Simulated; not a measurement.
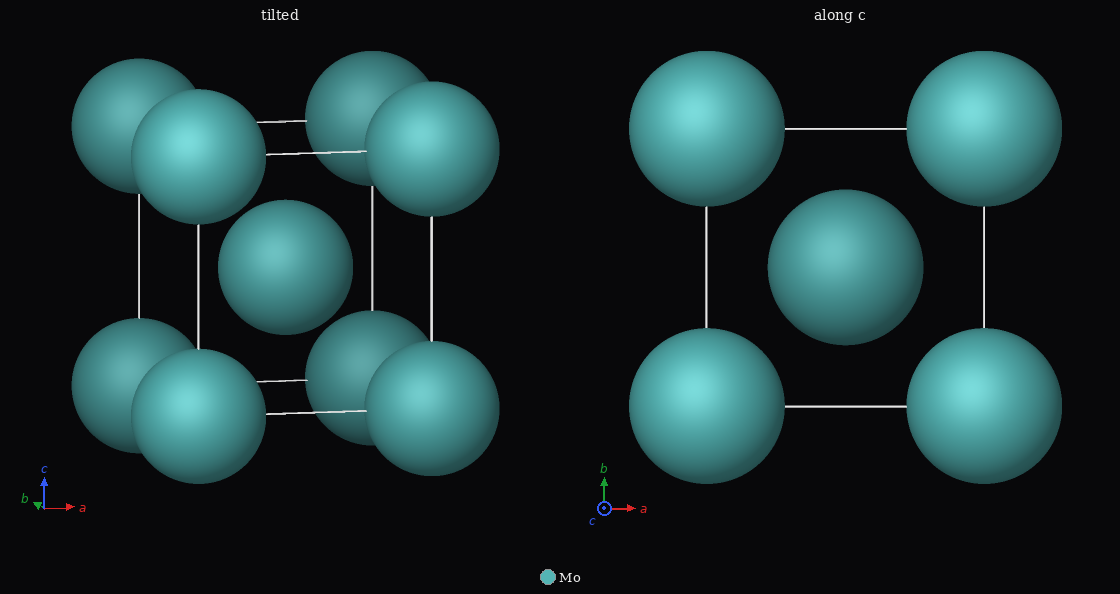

The structure above is drawn in spheres-only style and viewed slightly off an axis and along the c axis. Thin lines show the conventional unit cell, with boundary atoms drawn in all their periodic places.

The element is molybdenum. The symmetry is that of I4/mmm (No. 139), on a body-centred tetragonal lattice. The cell holds two atoms.

The cell started as a structure as deposited in the Crystallography Open Database. The cell was then strained or its atoms displaced on purpose. The program was used for an electronic-structure calculation on it.

At this level of theory the run's own cell isn't at rest (compressed, at 71 GPa), so its distances can differ from those at equilibrium, the more so the softer the solid.

Run time: the PBE single point behind this needed 5.7 s (wall time) on one thread of Intel Xeon Platinum 8259CL (Skylake/Cascade Lake), with a peak memory of 0.51 GiB. The host was shared with other jobs. The program was a development build.
